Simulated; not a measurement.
# Fe: what the fields show

Input

```
crystal:
  lattice:
    - [2.4341575853, 0.0, 0.0]
    - [-1.2170787927, 2.1080423057, 0.0]
    - [0.0, 0.0, 3.84193447]
  atoms:
    - { symbol: Fe, position: [0.6666666667, 0.3333333333, 0.75], spin: 3.0 }
    - { symbol: Fe, position: [0.3333333333, 0.6666666667, 0.25], spin: 3.0 }
hamiltonian:
  xc: r2scan
  pseudopotentials: { kind: paw }
magnetization:
  spin_polarized: true
kpoints:
  mp_grid: { grid: [12, 12, 7] }
  band_path:
    path:
      - [[0.0, 0.0, 0.0], [0.5, 0.0, 0.0], [0.3333333333, 0.3333333333, 0.0], [0.0, 0.0, 0.0], [0.0, 0.0, 0.5], [0.5, 0.0, 0.5], [0.3333333333, 0.3333333333, 0.5], [0.0, 0.0, 0.5]]
      - [[0.5, 0.0, 0.5], [0.5, 0.0, 0.0]]
      - [[0.3333333333, 0.3333333333, 0.0], [0.3333333333, 0.3333333333, 0.5]]
    npoints: 14
scf:
  occupations: { method: fermi_dirac, width: 0.05 }
  n_extra_bands: 6
output:
  forces: true
  stress: true
  eigenvalues: true
  fatbands: false
  write_density: true
  write_potential: true
  elf: true
  volumetric_format: npy
```

Launched as:

```sh
dft run input.yaml --threads 2 --pin off --max-ram 5632MiB --backend cpu --events-out ev --progress --plain --runs-dir out
```

Below, planes, directions and counts refer to the conventional cell (a = 2.43 Å, b = 2.43 Å, c = 3.84 Å, α = 90.00°, β = 90.00°, γ = 120.00°).

Space group P6₃/mmc; a cell that goes back to a database of computed crystals (as listed there, or changed since), not necessarily the ambient phase; computed pressure about 57 GPa in this cell; spin-polarised.

Theory: Kohn-Sham DFT of a periodic cell, r2SCAN, built-in PAW.

In a PAW calculation such maps are meaningful between the atoms, not at the nuclei.

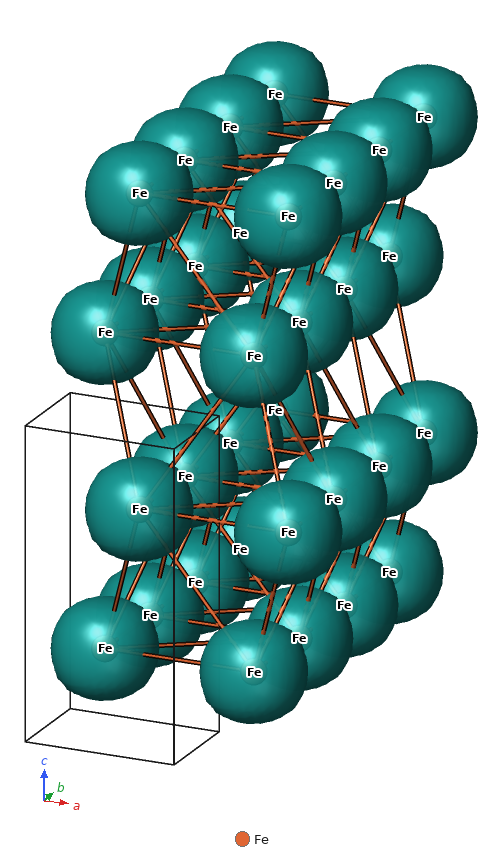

Figure 1. Isosurfaces of the magnetisation density (up minus down) at +0.6 (teal) and −0.6 e/Å³ (pink), seen slightly off an axis. Sticks mark near contacts.

> Where is the spin, and how is it ordered?

The largest spin moments sit on Fe: +2.6 μB (×2) in one cell of 2 atoms: parallel moments (a ferromagnetic arrangement) in this solution. The cell of the calculation (2 atoms) carries 5.2 μB of net spin moment. Only one sign reaches the isovalue.

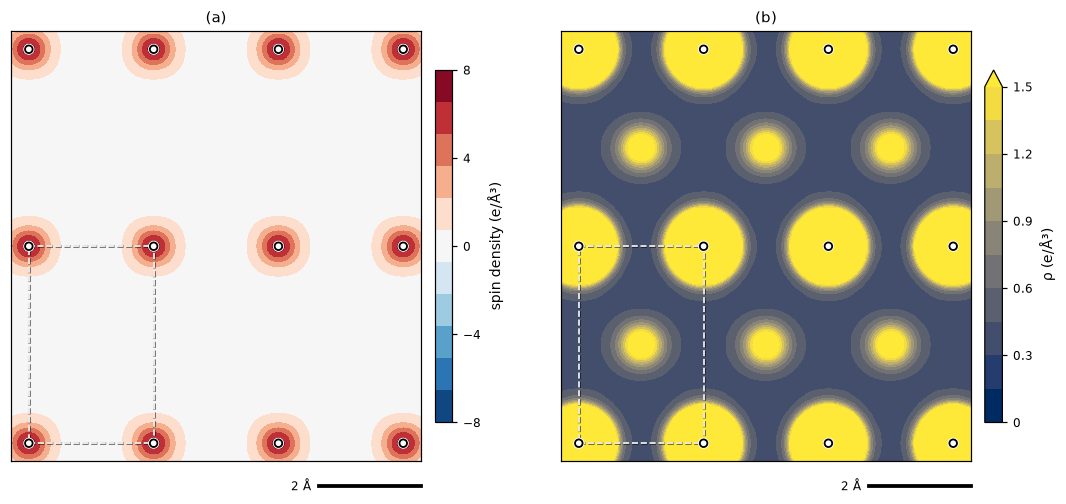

Figure 2. (a) spin density; (b) valence charge density (pseudo) on the (100) plane of the conventional cell. Circles mark the nuclei in the plane (Fe).

> Read the bonding off the picture.

The plane passes through Fe nuclei.
Atoms just off the plane (Fe, 0.7 Å away) can leave unmarked features too.
Fe–Fe (2.43 Å): ρ at the midpoint is about 0.38 e/Å³.
Between the atoms the lowest density in this plane is 0.33 e/Å³.

> Metal or insulator at this level of theory?

It is metallic or semimetallic at this level of theory: no gap opens.

Run time: the r2SCAN band structure behind this (2 atoms in its input) took 31 s of wall time on 2 threads of Intel Xeon at 2.5 GHz (Skylake/Cascade Lake), with a peak memory of 0.43 GiB. The host was shared, so the time is rough. The program was a development build.
